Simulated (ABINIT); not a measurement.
# HfN: geometry relaxation (part 2 of 2)

Continued. System: HfN (Fm-3m, 2 atoms in the cell). Method: Kohn-Sham DFT of a periodic cell, PBE, PseudoDojo NC SR PBE v0.4.1 standard, no spin polarisation (ABINIT 10.8.3); cutoff 1142.88 eV, 8×8×8 k-mesh, fermi-dirac of 0.05 eV. The structure derives from an entry of the Crystallography Open Database.

Geometry of the input (Å; fractional positions):
```
0.0000  2.2560  2.2560
2.2560  0.0000  2.2560
2.2560  2.2560  0.0000
Hf 0.0000  0.0000  0.0000
N  0.5000  0.5000  0.5000
```

What the program printed, continued
```
 Cartesian coordinates (xcart) [bohr]
  0.00000000000000E+00  0.00000000000000E+00  0.00000000000000E+00
  4.29005962072877E+00  4.29005962072877E+00  4.29005962072877E+00
 Reduced coordinates (xred)
  0.00000000000000E+00  0.00000000000000E+00  0.00000000000000E+00
  5.00000000000000E-01  5.00000000000000E-01  5.00000000000000E-01
 Cartesian forces (fcart) [Ha/bohr]; max,rms= 0.00000E+00 0.00000E+00 (free atoms)
 -0.00000000000000E+00 -0.00000000000000E+00 -0.00000000000000E+00
 -0.00000000000000E+00 -0.00000000000000E+00 -0.00000000000000E+00
 Gradient of E wrt nuclear positions in reduced coordinates (gred)
  0.00000000000000E+00  0.00000000000000E+00  0.00000000000000E+00
  0.00000000000000E+00  0.00000000000000E+00  0.00000000000000E+00
 Scale of Primitive Cell (acell) [bohr]
  6.06706049902380E+00  6.06706049902380E+00  6.06706049902380E+00
 Real space primitive translations (rprimd) [bohr]
  0.00000000000000E+00  4.29005962072877E+00  4.29005962072877E+00
  4.29005962072877E+00  0.00000000000000E+00  4.29005962072877E+00
  4.29005962072877E+00  4.29005962072877E+00  0.00000000000000E+00
 Unitary Cell Volume (ucvol) [Bohr^3]=  1.57913761686623E+02
 Angles (23,13,12)= [degrees]
  6.00000000000000E+01  6.00000000000000E+01  6.00000000000000E+01
 Lengths [Bohr]
  6.06706049902380E+00  6.06706049902380E+00  6.06706049902380E+00
 Stress tensor in cartesian coordinates (strten) [Ha/bohr^3]
 -3.01633775785827E-05  0.00000000000000E+00  0.00000000000000E+00
  0.00000000000000E+00 -3.01633775785862E-05  0.00000000000000E+00
  0.00000000000000E+00  0.00000000000000E+00 -3.01633775785862E-05
 Total energy (etotal) [Ha]= -6.69117659750254E+01

 Difference of energy with previous step (new-old):
           Absolute (Ha)=-3.49066E-04
           Relative     =-5.21682E-06

--- Iteration: ( 3/50) Internal Cycle: (1/1)
--------------------------------------------------------------------------------

---SELF-CONSISTENT-FIELD CONVERGENCE--------------------------------------------

--- !BeginCycle
iteration_state: {dtset: 1, itime: 3, icycle: 1, }
solver: {iscf: 7, nstep: 80, nline: 4, wfoptalg: 0, }
tolerances: {tolvrs: 1.00E-12, }
...

     iter   Etot(hartree)      deltaE(h)  residm     vres2
 ETOT  1  -66.911755602450    -6.691E+01 6.536E-06 1.626E-01
 ETOT  2  -66.911759338706    -3.736E-06 1.767E-06 9.040E-02
 ETOT  3  -66.911769827142    -1.049E-05 1.198E-06 2.706E-02
 ETOT  4  -66.911773848781    -4.022E-06 6.053E-07 5.228E-05
 ETOT  5  -66.911773854184    -5.403E-09 2.467E-07 3.795E-07
 ETOT  6  -66.911773854222    -3.868E-11 1.764E-07 7.501E-10
 ETOT  7  -66.911773854220     1.890E-12 7.310E-08 1.903E-11
 ETOT  8  -66.911773854220     2.558E-13 5.281E-08 1.925E-14

 At SCF step    8       vres2   =  1.92E-14 < tolvrs=  1.00E-12 =>converged.

 Cartesian components of stress tensor (hartree/bohr^3)
  sigma(1 1)= -8.66053645E-07  sigma(3 2)=  0.00000000E+00
  sigma(2 2)= -8.66053645E-07  sigma(3 1)=  0.00000000E+00
  sigma(3 3)= -8.66053645E-07  sigma(2 1)=  0.00000000E+00

--- !ResultsGS
iteration_state: {dtset: 1, itime: 3, icycle: 1, }
comment   : Summary of ground state results
lattice_vectors:
- [  0.0000000,   4.2946654,   4.2946654, ]
- [  4.2946654,   0.0000000,   4.2946654, ]
- [  4.2946654,   4.2946654,   0.0000000, ]
lattice_lengths: [   6.07357,    6.07357,    6.07357, ]
lattice_angles: [ 60.000,  60.000,  60.000, ] # degrees, (23, 13, 12)
lattice_volume:   1.5842291E+02
convergence: {deltae:  2.558E-13, res2:  1.925E-14, residm:  5.281E-08, diffor: null, }
etotal    :  -6.69117739E+01
entropy   :   0.00000000E+00
fermie    :   5.05802857E-01
cartesian_stress_tensor: # hartree/bohr^3
- [ -8.66053645E-07,   0.00000000E+00,   0.00000000E+00, ]
- [  0.00000000E+00,  -8.66053645E-07,   0.00000000E+00, ]
- [  0.00000000E+00,   0.00000000E+00,  -8.66053645E-07, ]
pressure_GPa:   2.5480E-02
xred      :
- [  0.0000E+00,   0.0000E+00,   0.0000E+00, Hf]
- [  5.0000E-01,   5.0000E-01,   5.0000E-01,  N]
cartesian_forces: # hartree/bohr
- [ -0.00000000E+00,  -0.00000000E+00,  -0.00000000E+00, ]
- [ -0.00000000E+00,  -0.00000000E+00,  -0.00000000E+00, ]
force_length_stats: {min:   0.00000000E+00, max:   0.00000000E+00, mean:   0.00000000E+00, }
...

 Integrated electronic density in atomic spheres:
 ------------------------------------------------
 Atom  Sphere_radius  Integrated_density
    1        2.00000          8.45653331
    2        2.00000          5.23492464

---OUTPUT-----------------------------------------------------------------------

 Cartesian coordinates (xcart) [bohr]
  0.00000000000000E+00  0.00000000000000E+00  0.00000000000000E+00
  4.29466537494900E+00  4.29466537494900E+00  4.29466537494900E+00
 Reduced coordinates (xred)
  0.00000000000000E+00  0.00000000000000E+00  0.00000000000000E+00
  5.00000000000000E-01  5.00000000000000E-01  5.00000000000000E-01
 Cartesian forces (fcart) [Ha/bohr]; max,rms= 0.00000E+00 0.00000E+00 (free atoms)
 -0.00000000000000E+00 -0.00000000000000E+00 -0.00000000000000E+00
 -0.00000000000000E+00 -0.00000000000000E+00 -0.00000000000000E+00
 Gradient of E wrt nuclear positions in reduced coordinates (gred)
  0.00000000000000E+00  0.00000000000000E+00  0.00000000000000E+00
  0.00000000000000E+00  0.00000000000000E+00  0.00000000000000E+00
 Scale of Primitive Cell (acell) [bohr]
  6.07357401910701E+00  6.07357401910701E+00  6.07357401910701E+00
 Real space primitive translations (rprimd) [bohr]
  0.00000000000000E+00  4.29466537494900E+00  4.29466537494900E+00
  4.29466537494900E+00  0.00000000000000E+00  4.29466537494900E+00
  4.29466537494900E+00  4.29466537494900E+00  0.00000000000000E+00
 Unitary Cell Volume (ucvol) [Bohr^3]=  1.58422910615405E+02
 Angles (23,13,12)= [degrees]
  6.00000000000000E+01  6.00000000000000E+01  6.00000000000000E+01
 Lengths [Bohr]
  6.07357401910701E+00  6.07357401910701E+00  6.07357401910701E+00
 Stress tensor in cartesian coordinates (strten) [Ha/bohr^3]
 -8.66053644788672E-07  0.00000000000000E+00  0.00000000000000E+00
  0.00000000000000E+00 -8.66053644781734E-07  0.00000000000000E+00
  0.00000000000000E+00  0.00000000000000E+00 -8.66053644795611E-07
 Total energy (etotal) [Ha]= -6.69117738542202E+01

 Difference of energy with previous step (new-old):
           Absolute (Ha)=-7.87919E-06
           Relative     =-1.17755E-07

--- Iteration: ( 4/50) Internal Cycle: (1/1)
--------------------------------------------------------------------------------

---SELF-CONSISTENT-FIELD CONVERGENCE--------------------------------------------

--- !BeginCycle
iteration_state: {dtset: 1, itime: 4, icycle: 1, }
solver: {iscf: 7, nstep: 80, nline: 4, wfoptalg: 0, }
tolerances: {tolvrs: 1.00E-12, }
...

     iter   Etot(hartree)      deltaE(h)  residm     vres2
 ETOT  1  -66.911773844815    -6.691E+01 1.529E-08 1.428E-04
 ETOT  2  -66.911773848117    -3.302E-09 4.499E-09 7.916E-05
 ETOT  3  -66.911773857280    -9.163E-09 2.173E-09 2.386E-05
 ETOT  4  -66.911773860828    -3.548E-09 1.311E-09 4.600E-08
 ETOT  5  -66.911773860833    -4.931E-12 5.692E-10 3.293E-10
 ETOT  6  -66.911773860832     3.837E-13 3.914E-10 6.700E-13

 At SCF step    6       vres2   =  6.70E-13 < tolvrs=  1.00E-12 =>converged.

 Cartesian components of stress tensor (hartree/bohr^3)
  sigma(1 1)= -3.92414711E-09  sigma(3 2)=  0.00000000E+00
  sigma(2 2)= -3.92414711E-09  sigma(3 1)=  0.00000000E+00
  sigma(3 3)= -3.92414712E-09  sigma(2 1)=  0.00000000E+00

--- !ResultsGS
iteration_state: {dtset: 1, itime: 4, icycle: 1, }
comment   : Summary of ground state results
lattice_vectors:
- [  0.0000000,   4.2948020,   4.2948020, ]
- [  4.2948020,   0.0000000,   4.2948020, ]
- [  4.2948020,   4.2948020,   0.0000000, ]
lattice_lengths: [   6.07377,    6.07377,    6.07377, ]
lattice_angles: [ 60.000,  60.000,  60.000, ] # degrees, (23, 13, 12)
lattice_volume:   1.5843803E+02
convergence: {deltae:  3.837E-13, res2:  6.700E-13, residm:  3.914E-10, diffor: null, }
etotal    :  -6.69117739E+01
entropy   :   0.00000000E+00
fermie    :   5.05752134E-01
cartesian_stress_tensor: # hartree/bohr^3
- [ -3.92414711E-09,   0.00000000E+00,   0.00000000E+00, ]
- [  0.00000000E+00,  -3.92414711E-09,   0.00000000E+00, ]
- [  0.00000000E+00,   0.00000000E+00,  -3.92414712E-09, ]
pressure_GPa:   1.1545E-04
xred      :
- [  0.0000E+00,   0.0000E+00,   0.0000E+00, Hf]
- [  5.0000E-01,   5.0000E-01,   5.0000E-01,  N]
cartesian_forces: # hartree/bohr
- [ -0.00000000E+00,  -0.00000000E+00,  -0.00000000E+00, ]
- [ -0.00000000E+00,  -0.00000000E+00,  -0.00000000E+00, ]
force_length_stats: {min:   0.00000000E+00, max:   0.00000000E+00, mean:   0.00000000E+00, }
...

 Integrated electronic density in atomic spheres:
 ------------------------------------------------
 Atom  Sphere_radius  Integrated_density
    1        2.00000          8.45665686
    2        2.00000          5.23497063

---OUTPUT-----------------------------------------------------------------------

 Cartesian coordinates (xcart) [bohr]
  0.00000000000000E+00  0.00000000000000E+00  0.00000000000000E+00
  4.29480197693186E+00  4.29480197693186E+00  4.29480197693186E+00
 Reduced coordinates (xred)
  0.00000000000000E+00  0.00000000000000E+00  0.00000000000000E+00
  5.00000000000000E-01  5.00000000000000E-01  5.00000000000000E-01
 Cartesian forces (fcart) [Ha/bohr]; max,rms= 0.00000E+00 0.00000E+00 (free atoms)
 -0.00000000000000E+00 -0.00000000000000E+00 -0.00000000000000E+00
 -0.00000000000000E+00 -0.00000000000000E+00 -0.00000000000000E+00
 Gradient of E wrt nuclear positions in reduced coordinates (gred)
  0.00000000000000E+00  0.00000000000000E+00  0.00000000000000E+00
  0.00000000000000E+00  0.00000000000000E+00  0.00000000000000E+00
 Scale of Primitive Cell (acell) [bohr]
  6.07376720348381E+00  6.07376720348381E+00  6.07376720348381E+00
 Real space primitive translations (rprimd) [bohr]
  0.00000000000000E+00  4.29480197693186E+00  4.29480197693186E+00
  4.29480197693186E+00  0.00000000000000E+00  4.29480197693186E+00
  4.29480197693186E+00  4.29480197693186E+00  0.00000000000000E+00
 Unitary Cell Volume (ucvol) [Bohr^3]=  1.58438028141575E+02
 Angles (23,13,12)= [degrees]
  6.00000000000000E+01  6.00000000000000E+01  6.00000000000000E+01
 Lengths [Bohr]
  6.07376720348381E+00  6.07376720348381E+00  6.07376720348381E+00
 Stress tensor in cartesian coordinates (strten) [Ha/bohr^3]
 -3.92414711489208E-09  0.00000000000000E+00  0.00000000000000E+00
  0.00000000000000E+00 -3.92414711489208E-09  0.00000000000000E+00
  0.00000000000000E+00  0.00000000000000E+00 -3.92414711836153E-09
 Total energy (etotal) [Ha]= -6.69117738608321E+01

 Difference of energy with previous step (new-old):
           Absolute (Ha)=-6.61194E-09
           Relative     =-9.88158E-11

 At Broyd/MD step   4, gradients are converged :
  max grad (force/stress) = 3.9241E-07 < tolmxf= 2.0000E-05 ha/bohr (free atoms)

================================================================================

 ----iterations are completed or convergence reached----

 Mean square residual over all n,k,spin=   10.446E-13; max=  39.145E-11
 reduced coordinates (array xred) for    2 atoms
       0.000000000000      0.000000000000      0.000000000000
       0.500000000000      0.500000000000      0.500000000000
 rms dE/dt=  0.0000E+00; max dE/dt=  0.0000E+00; dE/dt below (all hartree)
    1       0.000000000000      0.000000000000      0.000000000000
    2       0.000000000000      0.000000000000      0.000000000000

 cartesian coordinates (angstrom) at end:
    1      0.00000000000000     0.00000000000000     0.00000000000000
    2      2.27271132999166     2.27271132999166     2.27271132999166

 cartesian forces (hartree/bohr) at end:
    1     -0.00000000000000    -0.00000000000000    -0.00000000000000
    2     -0.00000000000000    -0.00000000000000    -0.00000000000000
 frms,max,avg= 0.0000000E+00 0.0000000E+00   0.000E+00  0.000E+00  0.000E+00 h/b

 cartesian forces (eV/Angstrom) at end:
    1     -0.00000000000000    -0.00000000000000    -0.00000000000000
    2     -0.00000000000000    -0.00000000000000    -0.00000000000000
 frms,max,avg= 0.0000000E+00 0.0000000E+00   0.000E+00  0.000E+00  0.000E+00 e/A
 length scales=  6.073767203484  6.073767203484  6.073767203484 bohr
              =  3.214099186233  3.214099186233  3.214099186233 angstroms
 Fermi (or HOMO) energy (hartree) =   0.50575   Average Vxc (hartree)=  -0.48082
 Eigenvalues (hartree) for nkpt=  29  k points:
 kpt#   1, nband= 13, wtk=  0.00195, kpt=  0.0000  0.0000  0.0000 (reduced coord)
  -1.80315   -0.64130   -0.64130   -0.64130   -0.13365    0.39561    0.39561    0.39561
   0.49331    0.49331    0.49331    0.56438    0.57666
      occupation numbers for kpt#   1
   2.00000    2.00000    2.00000    2.00000    2.00000    2.00000    2.00000    2.00000
   1.99771    1.99771    1.99771    0.00000    0.00000
 prteigrs : prtvol=0 or 1, do not print more k-points.

--- !EnergyTerms
iteration_state     : {dtset: 1, itime: 4, icycle: 1, }
comment             : Components of total free energy in Hartree
kinetic             :  2.16424374976774E+01
hartree             :  6.90425933771412E+00
xc                  : -1.74048569042990E+01
Ewald energy        : -5.27154477418933E+01
psp_core            :  2.91356321334329E+00
local_psp           : -3.00119403662163E+01
non_local_psp       :  1.76046087213748E+00
internal            : -6.69115240915362E+01
'-kT*entropy'       : -2.49769295931955E-04
total_energy        : -6.69117738608321E+01
total_energy_eV     : -1.82076212293084E+03
band_energy         : -5.44064456626575E+00
...

 Cartesian components of stress tensor (hartree/bohr^3)
  sigma(1 1)= -3.92414711E-09  sigma(3 2)=  0.00000000E+00
  sigma(2 2)= -3.92414711E-09  sigma(3 1)=  0.00000000E+00
  sigma(3 3)= -3.92414712E-09  sigma(2 1)=  0.00000000E+00

-Cartesian components of stress tensor (GPa)         [Pressure=  1.1545E-04 GPa]
- sigma(1 1)= -1.15452394E-04  sigma(3 2)=  0.00000000E+00
- sigma(2 2)= -1.15452394E-04  sigma(3 1)=  0.00000000E+00
- sigma(3 3)= -1.15452394E-04  sigma(2 1)=  0.00000000E+00

== END DATASET(S) ==============================================================
================================================================================

 -outvars: echo values of variables after computation  --------
            acell      6.0737672035E+00  6.0737672035E+00  6.0737672035E+00 Bohr
           etotal     -6.6911773861E+01
            fcart     -0.0000000000E+00 -0.0000000000E+00 -0.0000000000E+00
                      -0.0000000000E+00 -0.0000000000E+00 -0.0000000000E+00
            rprim      0.0000000000E+00  7.0710678119E-01  7.0710678119E-01
                       7.0710678119E-01  0.0000000000E+00  7.0710678119E-01
                       7.0710678119E-01  7.0710678119E-01  0.0000000000E+00
           strten     -3.9241471149E-09 -3.9241471149E-09 -3.9241471184E-09
                       0.0000000000E+00  0.0000000000E+00  0.0000000000E+00
           xangst      0.0000000000E+00  0.0000000000E+00  0.0000000000E+00
                       2.2727113300E+00  2.2727113300E+00  2.2727113300E+00
             xred      0.0000000000E+00  0.0000000000E+00  0.0000000000E+00
                       5.0000000000E-01  5.0000000000E-01  5.0000000000E-01
 Calculation completed.
```

Trajectory as extended XYZ (Å, eV, eV/Å), 4 frames, from step=0 to step=3
```
2
Lattice="0.0000 2.2560 2.2560 2.2560 0.0000 2.2560 2.2560 2.2560 0.0000" Properties=species:S:1:pos:R:3:forces:R:3 step=0 energy=-1820.75241
Hf    0.0000    0.0000    0.0000    0.0000   0.0000   0.0000
N     2.2560    2.2560    2.2560    0.0000   0.0000   0.0000
2
Lattice="0.0000 2.2702 2.2702 2.2702 0.0000 2.2702 2.2702 2.2702 0.0000" Properties=species:S:1:pos:R:3:forces:R:3 step=1 energy=-1820.76191
Hf    0.0000    0.0000    0.0000    0.0000   0.0000   0.0000
N     2.2702    2.2702    2.2702    0.0000   0.0000   0.0000
2
Lattice="0.0000 2.2726 2.2726 2.2726 0.0000 2.2726 2.2726 2.2726 0.0000" Properties=species:S:1:pos:R:3:forces:R:3 step=2 energy=-1820.76212
Hf    0.0000    0.0000    0.0000    0.0000   0.0000   0.0000
N     2.2726    2.2726    2.2726    0.0000   0.0000   0.0000
2
Lattice="0.0000 2.2727 2.2727 2.2727 0.0000 2.2727 2.2727 2.2727 0.0000" Properties=species:S:1:pos:R:3:forces:R:3 step=3 energy=-1820.76212
Hf    0.0000    0.0000    0.0000    0.0000   0.0000   0.0000
N     2.2727    2.2727    2.2727    0.0000   0.0000   0.0000
```

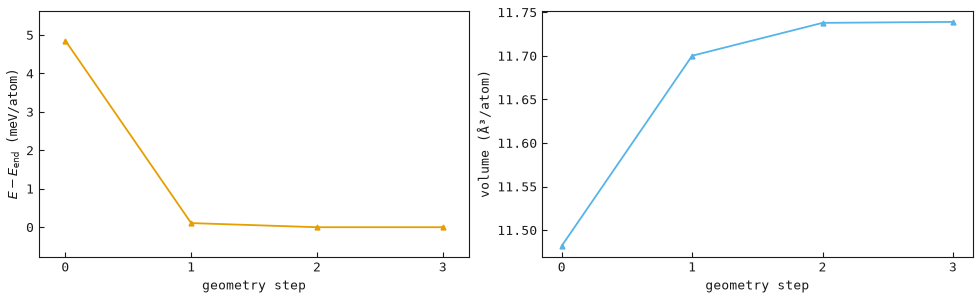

**Figure 1.** Progress of the relaxation, step by step (steps are counted from 0).

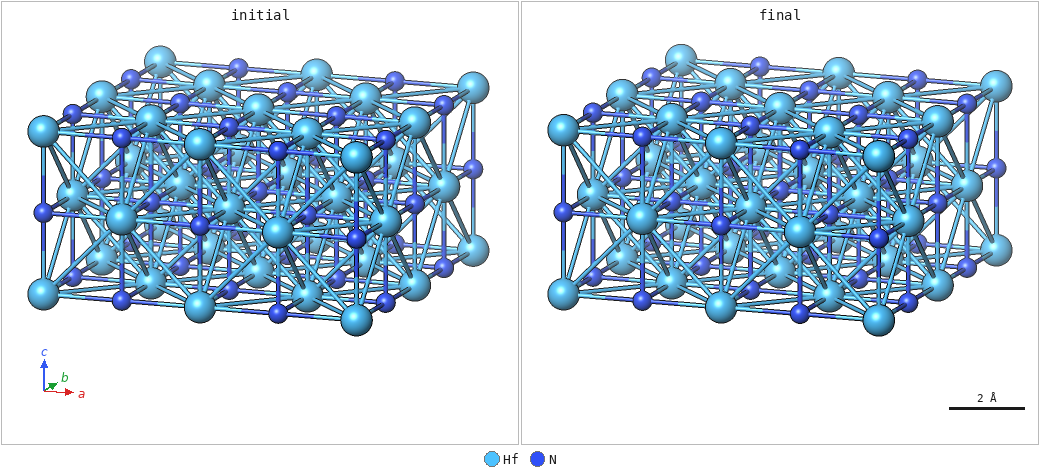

**Figure 2.** Before (left) and after (right) the relaxation, at one scale (ball-and-stick view of the cell 4 times as large as that of the calculation, set on its symmetry axes, repeated 2 × 2 × 1, seen slightly off an axis). No atom moves by more than 0.005 Å relative to the cell. Cell: a = b = c 4.512 → 4.545 Å (+0.7 %). Volume +2.2 %. Distances before and after: Hf1–Hf1 3.190 → 3.214 Å, Hf1–N2 2.256 → 2.273 Å. The space group stays Fm-3m (No. 225). The energy falls by 4.9 meV per atom in 3 geometry steps. All forces vanish by symmetry, so only the cell relaxes. (Atoms are counted from 1 in the order of the input.)

Summary

- outcome: converged
- space group (tolerance 0.01 Å): Fm-3m (225)
- electrons treated: 17
- free energy: −1820.7621 eV
- Fermi energy: 13.762 eV
- gap on the k-point mesh: none (metallic)
- pressure: 0.00 GPa
- final volume: 23.48 Å³
- largest force (length of the vector) at the end: under 0.001 eV/Å
- final cell: a = 3.214 Å, b = 3.214 Å, c = 3.214 Å, α = 60.00°, β = 60.00°, γ = 60.00°
- hardware: 1 thread of Arm Neoverse V1, 24 GiB of memory available, shared host

Spin–orbit coupling is left out, which matters for Hf. The cell holds an odd number of electrons but the run has no spin polarisation.
